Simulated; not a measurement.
**CoSi: density, localisation and related maps**

The calculation's input:

```
crystal:
  lattice:
    - [2.6888170659, 0.0, 0.0]
    - [0.0, 2.6888170659, 0.0]
    - [0.0, 0.0, 2.97602738]
  atoms:
    - { symbol: Co, position: [0.0, 0.0, 0.0], spin: 0.4 }
    - { symbol: Si, position: [0.5, 0.5, 0.5] }
magnetization:
  spin_polarized: true
kpoints:
  mp_grid: { grid: [13, 13, 12] }
scf:
  occupations: { method: fermi_dirac, width: 0.1 }
  lower_state_search: "off"
hamiltonian:
  xc: pbe
  pseudopotentials: { kind: paw }
output:
  eigenvalues: false
  eigenstates:
    nscf_kmesh: { grid: [19, 19, 17] }
    top_band: c21
    magnetocrystalline_anisotropy:
      directions: [[0.0, 0.0, 1.0], [1.0, 0.0, 0.0], [0.70710678, 0.70710678, 0.0]]
  write_density: true
  write_potential: true
  elf: true
  volumetric_format: npy
```

Launched as:

```sh
dft run input.yaml --threads 2 --pin off --max-ram 4096MiB --backend cpu --events-out ev --progress --plain --runs-dir out
```

Below, planes, directions and counts refer to the conventional cell (a = 2.69 Å, b = 2.69 Å, c = 2.98 Å, α = 90.00°, β = 90.00°, γ = 90.00°).

Space group P4/mmm; a cell that goes back to a database of computed crystals (as listed there, or changed since), not necessarily the ambient phase; spin-polarised.

Computed with an electronic-structure code, DFT, PBE, PAW with the program's default frozen-core files, scalar-relativistic.

In a PAW calculation such maps are meaningful between the atoms, not at the nuclei.

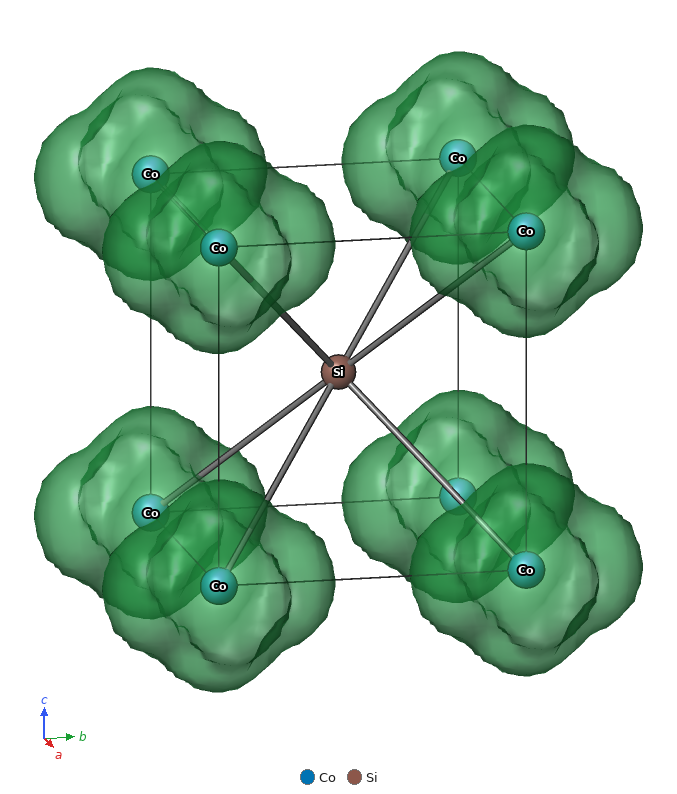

Figure 1. Isosurface of the magnetisation density (up minus down) at +0.02 e/Å³ (green), seen slightly off an axis. Sticks mark near contacts.

**Where is the spin, and how is it ordered?**

The largest spin moments sit on Co: +0.4 μB in one cell of 2 atoms: parallel main moments, as they must be, since the calculation's own cell holds one magnetic site. The cell of the calculation (2 atoms) carries 0.4 μB of net spin moment.

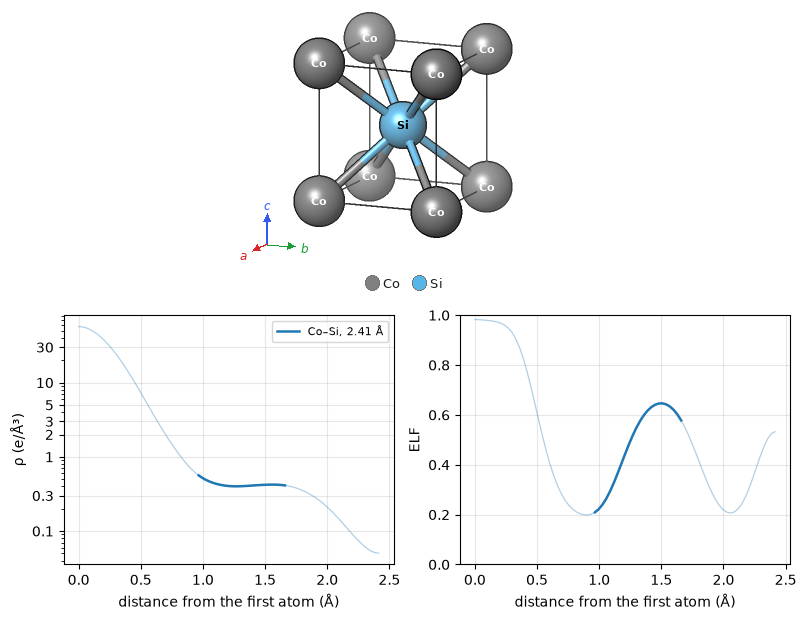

Figure 2. Valence electron density and electron localisation function along straight lines between neighbouring atoms. Thin, pale parts lie inside the atomic spheres. The structure is drawn too.

**What can be read from the curves?**

Co–Si (2.41 Å): the density is about 0.4 e/Å³ at the midpoint; the ELF peaks at about 0.65 in the valence shell of Si, 0.9 Å from its nucleus, and is about 0.45 at the midpoint.

**Does the calculation make it a metal, or give it a gap?**

It is gapless in this calculation (a metal or semimetal).

The run behind this (2 atoms in its input) took 47 s (wall time) on 2 threads of Arm Neoverse V1, with a peak memory of 0.67 GiB. The host was shared with other jobs. The program was a development build.
